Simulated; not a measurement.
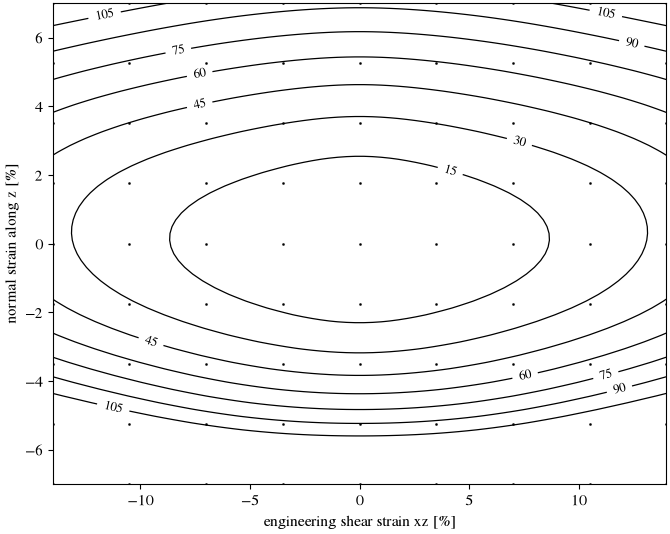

Energy landscape of W3N4 (Pm-3m, No. 221; 7 atoms in the cell). 
- The energy is mapped over two homogeneous strains (x, y and z along the cube axes).
- The first coordinate is: engineering shear strain xz; the second: normal strain along z.
- Nothing is relaxed (symmetry fixes all fractional coordinates).
- The grid has 9 × 9 points; 45 points were computed and 36 follow by symmetry.
- Points are written as (first, second).
- All energies are given in meV/atom relative to the lowest grid point.
- Level of theory: DFT PBEsol, scalar-relativistic, plane waves, PAW. Settings: cutoff 520 eV, k-mesh 10×10×10, gaussian smearing 0.15 eV, no spin polarisation.

In the figure: contour lines labelled in meV/atom (none above 105), dots at the grid points. Between grid points the surface is interpolated. 

Question: Summarise what can be read from the map.

Answer: The lowest grid point is at (0.0 %, 0.00 %). It is the only kind of minimum in the scanned range. The highest grid point, (−14.0 %, −7.00 %), lies 227 meV/atom above the lowest. Round the minimum the two coordinates are nearly uncoupled.

Time for the 45 points that were run: 23 min on 4 threads of Arm Neoverse N1 (shared host).

PAW datasets: the set soft_1.
